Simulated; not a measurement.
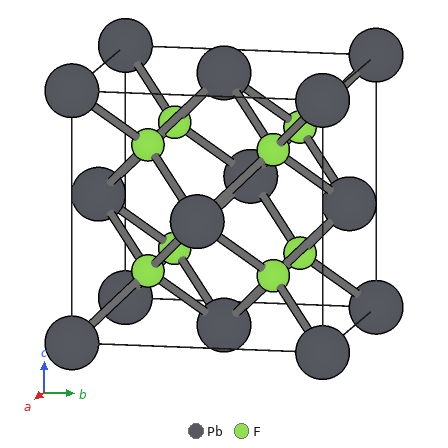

System: PbF₂, space group Fm-3m (No. 225). The picture shows the conventional cell.

Input of the run:
```
crystal:
  lattice:
    - [0.0, 2.7921652286, 2.7921652286]
    - [2.7921652286, 0.0, 2.7921652286]
    - [2.7921652286, 2.7921652286, 0.0]
  atoms:
    - { symbol: Pb, position: [0.0, 0.0, 0.0] }
    - { symbol: F, position: [0.25, 0.25, 0.25] }
    - { symbol: F, position: [0.75, 0.75, 0.75] }
basis:
  ecutwfc: 420
kpoints:
  mp_grid: { grid: [8, 8, 8] }
hamiltonian:
  xc: pbe
  dispersion: d3bj
scf:
  occupations: { method: fixed }
output:
  eigenvalues: true
phonons:
  method: dfpt
  dielectric: true
  rigid_motions: translations
  eigenvectors: true
```

Launched with:
```bash
dft run input.yaml --threads 1 --pin off --max-ram 1228MiB --backend cpu --events-out ev --progress --plain --runs-dir out
```

Calculation: infrared-active and silent optical phonons at the zone centre of an insulator with atoms at rest in the given cell, intensity summed over the level, zero macroscopic field, imaginary frequencies are negative; PAW. Level: PBE with D3(BJ), no spin polarisation.

```json
{"setting": "wave cutoff", "value": "420 eV"}
{"setting": "k mesh", "value": "8×8×8"}
{"setting": "occupations", "value": "fixed"}
{"setting": "pressure", "value": "22 GPa"}
```

What does the calculation give for the infrared spectrum of the zone-centre phonons?

The strongest infrared line is at 211.3 cm⁻¹, the only infrared-active level.

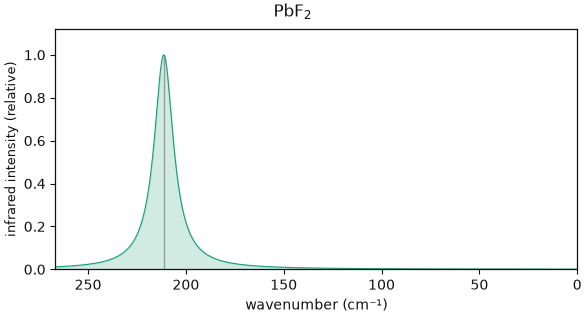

Lines are broadened by Lorentzians of 12 cm⁻¹ full width; the spectrum is scaled to its strongest line. These are zero-field (TO) frequencies; inactive modes don't show.

The PBE+D3(BJ) phonon run behind this took 80 s on one thread of Arm Neoverse N1, with a peak memory of 0.6 GiB. The host was shared, and the program was a development build.
